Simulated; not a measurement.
Single-point calculation, with input and output: GaCo₃ (part 2 of 2)

The same run, continued: GaCo₃ (P6₃/mmc, 8 atoms in the cell); DFT r2SCAN, scalar-relativistic, plane waves, PAW, spin-polarised; cutoff 500 eV, 9×9×8 k-mesh, Gaussian smearing of 0.05 eV, collinear spins. The structure derives from a Materials Project entry.

Geometry of the input (Å; fractional positions):
```
4.9102  0.0000  0.0000
-2.4551  4.2523  0.0000
0.0000  0.0000  3.9687
Ga 0.6667  0.3333  0.2500
Ga 0.3333  0.6667  0.7500
Co 0.3314  0.1657  0.7500
Co 0.8343  0.1657  0.7500
Co 0.8343  0.6686  0.7500
Co 0.6686  0.8343  0.2500
Co 0.1657  0.8343  0.2500
Co 0.1657  0.3314  0.2500
```

Output, continued:
```
--- Forces (eV/Å), atoms counted from 1 ---
  atom   1  Ga     0.00000000     0.00000000     0.00000000
  atom   2  Ga    -0.00000000    -0.00000000     0.00000000
  atom   3  Co     0.05795474     0.03346019     0.00000000
  atom   4  Co    -0.05795474     0.03346019     0.00000000
  atom   5  Co    -0.00000000    -0.06692037     0.00000000
  atom   6  Co    -0.05795474    -0.03346019     0.00000000
  atom   7  Co     0.05795474    -0.03346019     0.00000000
  atom   8  Co     0.00000000     0.06692037     0.00000000
  max |Σ_I F_I| component: 3.24e-17 eV/Å
--- Stress (GPa, compression-positive) ---
       19.172033      -0.000000       0.000000
       -0.000000      19.172033       0.000000
        0.000000       0.000000      24.155098
  P = ⅓ Tr σ = 20.8331 GPa (208.331 kbar)
--- Band table (eV; the first three rows and the last of 120) ---
  k-point 0 ↑: bands = ["-80.2178", "-80.1740", "-80.1740", "-80.1704", "-80.1509", "-80.1509", "-42.2825", "-42.2594", "-42.1965", "-42.1828", "-42.1828", "-42.0512", "-42.0512", "-42.0440", "-42.0440", "-42.0107", "-42.0096", "-42.0096", "-41.8605", "-41.8605", "-41.8067", "-41.8007", "-41.8007", "-41.7109", "4.4238", "4.4508", "4.4508", "4.4661", "4.4661", "4.4877", "4.4877", "4.4911", "4.5632", "4.5632", "7.6923", "11.8871", "13.8833", "14.4189", "14.6675", "14.6675", "14.7179", "15.0795", "15.0795", "15.3392", "15.3392", "15.5260", "15.5260", "15.8506", "16.3607", "16.3611", "16.3611", "16.4401", "16.8183", "16.8183", "17.5014", "17.6214", "17.6214", "17.6535", "17.6535", "17.7513", "17.7513", "17.8036", "17.8036", "18.7960", "18.8087", "18.9631", "19.0960", "19.8750", "19.8750", "20.3558", "21.5989", "21.5989", "23.8277", "25.9419", "28.2732", "28.2732", "28.6281", "28.6281", "29.1669", "29.9400", "30.6191", "30.6191", "31.5265", "32.7406"]
  k-point 1 ↑: bands = ["-80.2160", "-80.1731", "-80.1731", "-80.1722", "-80.1518", "-80.1518", "-42.2779", "-42.2588", "-42.1933", "-42.1827", "-42.1827", "-42.0735", "-42.0735", "-42.0282", "-42.0282", "-42.0193", "-42.0081", "-42.0081", "-41.8561", "-41.8561", "-41.8030", "-41.8002", "-41.8002", "-41.7146", "4.4307", "4.4373", "4.4373", "4.4628", "4.4628", "4.4939", "4.5028", "4.5028", "4.5617", "4.5617", "7.8516", "11.7812", "14.0909", "14.2387", "14.5561", "14.7216", "14.7216", "15.0615", "15.0615", "15.2773", "15.2773", "15.5742", "15.5742", "15.6782", "16.4369", "16.6499", "16.6499", "16.8018", "16.8018", "16.8397", "17.0304", "17.5585", "17.5585", "17.5900", "17.5900", "17.6890", "17.6890", "17.9458", "17.9458", "18.6700", "18.8255", "18.9579", "19.0196", "19.7247", "19.7247", "20.3281", "21.4646", "21.4646", "24.6944", "25.2778", "27.5114", "27.5114", "27.9504", "27.9504", "28.1509", "31.0141", "31.4868", "31.4868", "32.8367", "33.7271"]
  k-point 2 ↑: bands = ["-80.2108", "-80.1773", "-80.1706", "-80.1706", "-80.1543", "-80.1543", "-42.2675", "-42.2574", "-42.1813", "-42.1805", "-42.1805", "-42.1030", "-42.1030", "-42.0437", "-42.0156", "-42.0156", "-42.0050", "-42.0050", "-41.8444", "-41.8444", "-41.8003", "-41.8003", "-41.7927", "-41.7250", "4.4211", "4.4211", "4.4489", "4.4525", "4.4525", "4.4989", "4.5244", "4.5244", "4.5585", "4.5585", "8.3200", "11.4739", "13.8482", "14.0370", "14.6267", "14.8159", "14.8159", "14.9430", "14.9430", "15.3563", "15.3563", "15.5652", "15.7237", "15.7237", "16.3610", "16.6590", "16.8002", "16.8002", "17.2194", "17.2194", "17.3325", "17.4438", "17.4438", "17.4517", "17.4517", "17.7532", "17.7532", "18.0989", "18.0989", "18.3552", "18.8426", "18.9136", "18.9429", "19.2908", "19.2908", "20.2369", "21.0392", "21.0392", "24.3142", "25.7240", "26.4991", "26.4991", "26.8807", "26.8807", "27.7632", "32.8000", "32.8000", "33.2186", "35.0089", "35.3281"]
  k-point 59 ↓: bands = ["-77.7374", "-77.7374", "-77.7354", "-77.7354", "-77.7188", "-77.7188", "-39.7297", "-39.7297", "-39.7133", "-39.7133", "-39.6919", "-39.6919", "-39.5973", "-39.5973", "-39.5955", "-39.5955", "-39.5396", "-39.5396", "-39.5373", "-39.5373", "-39.4979", "-39.4979", "-39.4838", "-39.4838", "4.4553", "4.4553", "4.4686", "4.4686", "4.4926", "4.4926", "4.4987", "4.4987", "4.5160", "4.5160", "11.3208", "11.3208", "12.9241", "12.9241", "14.0517", "14.0517", "16.2455", "16.2455", "16.7494", "16.7494", "17.1470", "17.1470", "17.1778", "17.1778", "17.5726", "17.5726", "18.0233", "18.0233", "18.7203", "18.7203", "18.7673", "18.7673", "19.4104", "19.4104", "19.6695", "19.6695", "20.1230", "20.1230", "20.4017", "20.4017", "20.6400", "20.6400", "20.6596", "20.6596", "20.7967", "20.7967", "24.2741", "24.2741", "26.1739", "26.1739", "27.5452", "27.5452", "31.9557", "31.9557", "32.6975", "32.6975", "34.2001", "34.2001", "34.2178", "34.2178"]
--- Löwdin populations: 8 sites ---
  site symbol       q [e]    m [muB]
     0     Ga     14.0043    -0.1788
     1     Ga     14.0043    -0.1788
     2     Co     16.5119     1.5469
     3     Co     16.5119     1.5469
     4     Co     16.5119     1.5469
     5     Co     16.5119     1.5469
     6     Co     16.5119     1.5469
     7     Co     16.5119     1.5469
  spilling = 0.007187 (of n_electrons = 128.000000)
--- Bader charges: 8 sites ---
  site symbol  charge [e]  shift [e]    m [muB]
     0     Ga      0.2379     0.0002    -0.1456
     1     Ga      0.2380     0.0002    -0.1456
     2     Co     -0.0793     0.0001     1.5027
     3     Co     -0.0793     0.0001     1.5027
     4     Co     -0.0793     0.0001     1.5027
     5     Co     -0.0793     0.0001     1.5027
     6     Co     -0.0793     0.0001     1.5027
     7     Co     -0.0793     0.0001     1.5027
  estimated error of the sums over rays = 5.4e-4 e
```

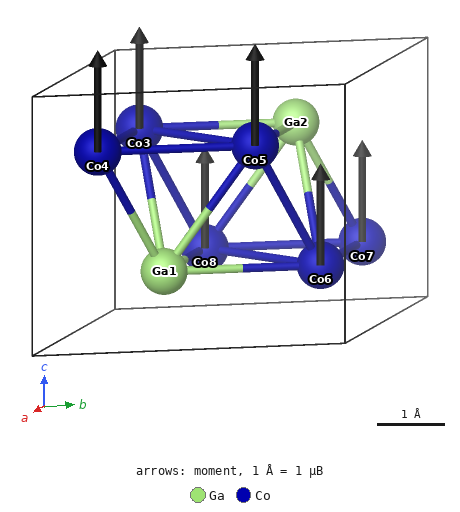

Magnetic moments of the sites as black arrows (ball-and-stick view of the cell of the calculation, seen slightly off an axis; atoms are numbered from 1 in the order of the input); small moments hardly show. The run is collinear, so the axis drawn is arbitrary. Site moments: all 6 Co atoms (1.56 μB); Ga1, Ga2 (−0.07 μB). They are counted near the atoms and needn't add up to the moment of the cell.

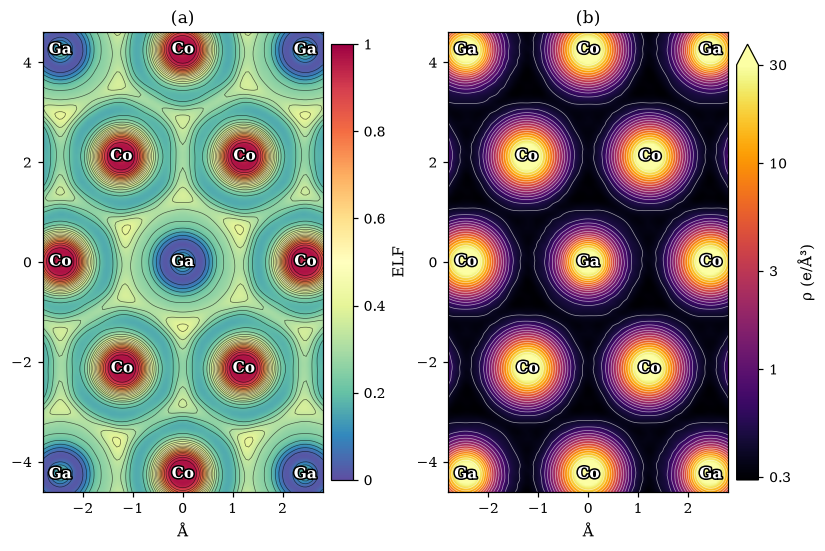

(a) ELF; (b) valence charge density (pseudo) on the (001) plane of the conventional cell. The section cuts through Ga and Co sites. Co–Co (2.44 Å): ρ is about 0.36 e/Å³ halfway; the ELF is about 0.25 at the midpoint (no localised pair between them). Ga–Co (2.46 Å): the density is about 0.34 e/Å³ at the midpoint; the ELF is about 0.30 at the midpoint; no shared electron pair. Away from the nuclei the density in this plane falls to 0.29 e/Å³ at its lowest. The strong features right at Co lie inside the PAW spheres (semicore, d or f shells) and say nothing about bonding. The plotted fields are those of the smooth pseudo-waves, so they aren't physical inside the PAW spheres.

Summary:

| quantity | value |
| --- | --- |
| outcome | converged |
| space group (tolerance 0.01 Å) | P6₃/mmc (194) |
| electrons treated | 128 |
| free energy | −38369.4958 eV |
| Fermi energy | 19.879 eV |
| gap on the k-point mesh | none (metallic) |
| net moment of the cell | 8.72 μB |
| integrated absolute moment | 10.09 μB |
| pressure | 20.83 GPa |
| largest force (length of the vector) | 0.067 eV/Å |
| wall time | 5.1 min (CPU time 9.9 min) |
| peak memory | 1.1 GiB |

Notes:

Warnings of the run: no lower state was ruled out. The cell is under a pressure of 21 GPa at this level, so it is not at its volume of zero pressure.

Hardware: 2 threads of Arm Neoverse N1. The host was shared, and the program was a development build.
